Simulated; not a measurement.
Take the following structure.

```
Zr S
1.0
     5.22493    0.00000    0.00000
     0.00000    5.22493    0.00000
     0.00000    0.00000    5.22493
Zr S
4 4
Cartesian
  0.0000 0.0000 0.0000
  0.0000 2.6125 2.6125
  2.6125 0.0000 2.6125
  2.6125 2.6125 0.0000
  2.6125 0.0000 0.0000
  2.6125 2.6125 2.6125
  0.0000 0.0000 2.6125
  0.0000 2.6125 0.0000
```

> Characterise the structure given above.

The material is ZrS. The symmetry is that of Fm-3m (No. 225), on a face-centred cubic lattice. This arrangement goes by the name rock salt (NaCl type). Cell content 4 Zr, 4 S; Z = 4. The Zr atoms are each bonded to six S in an octahedral arrangement at 2.61 Å. S bonds to six Zr in an octahedral arrangement at 2.61 Å. Some metal-metal contacts may not be counted. The bonds build a three-dimensional framework.

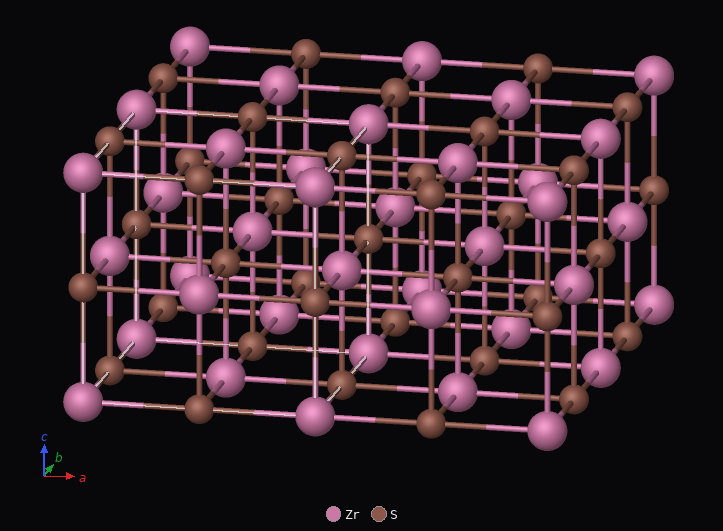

The crystal in a ball-and-stick representation, seen slightly off an axis. One conventional unit cell is drawn solid; the view covers 2×2×1 cells.

The model was built from a structure as deposited in the Crystallography Open Database. Earlier steps of the study, as a rule a relaxation of our own, may have changed the cell and positions, so they can lie some per cent off the listed ones. An electronic-structure calculation with the program was run on it.

Time and hardware: the r2SCAN phonon run behind this needed 34 s of wall time on 2 threads of Intel Xeon 6975P-C (Granite Rapids), with a peak memory of 1.1 GiB. Command: `dft run input.yaml --threads 2 --pin off --max-ram 5120MiB --backend cpu --events-out ev --progress --plain --runs-dir out`. The host was shared with other jobs. The program was a development build.
